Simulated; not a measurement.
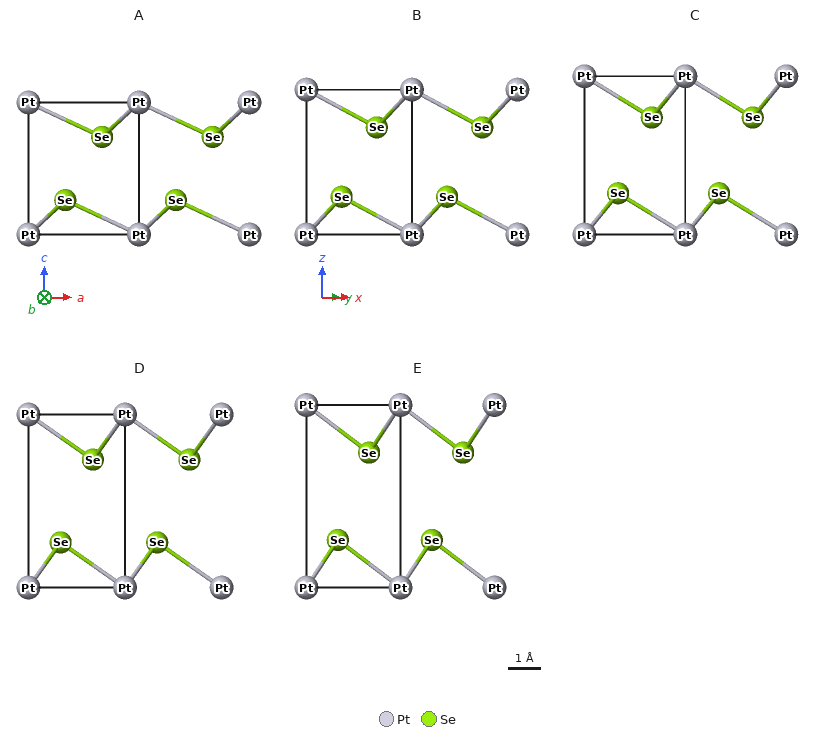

Frames of a one-coordinate scan of crystalline PtSe₂ (P-3m1). x, y and z are the Cartesian axes of the input. The picture is a ball-and-stick view of the cell of the calculation, repeated 2 × 2 × 1 with one cell outlined, seen along the b axis.

The calculation used an electronic-structure code, DFT PBEsol, scalar-relativistic, plane waves, PAW. Set-up: plane-wave cutoff 420 eV; k-point mesh 18 × 18 × 12; occupations gaussian; smearing width 0.15 eV; no spin polarisation. Energies (free energies at the smearing named) are counted from the relaxed crystal.

Question: Which coordinate changes from frame to frame?

Answer: The ratio of the cell's length along z to its lengths across, counted as 1 for the reference, is changed at fixed volume (a c/a path), with the atoms kept at their fractional coordinates. In the frames the relative ratio is 0.80 (A), 0.92 (B), 1.05 (C), 1.20 (D), 1.30 (E). Their energies are 138.5 meV/atom, 19.8 meV/atom, 6.6 meV/atom, 86.7 meV/atom, 170.3 meV/atom.

Time and hardware: 9 of the runs behind this (PBEsol single point; inputs of 3 atoms) needed 27 to 47 s of wall time each (median 32 s), on one thread of Arm Neoverse V2. The hosts were shared, so the times are rough. The program was a development build.
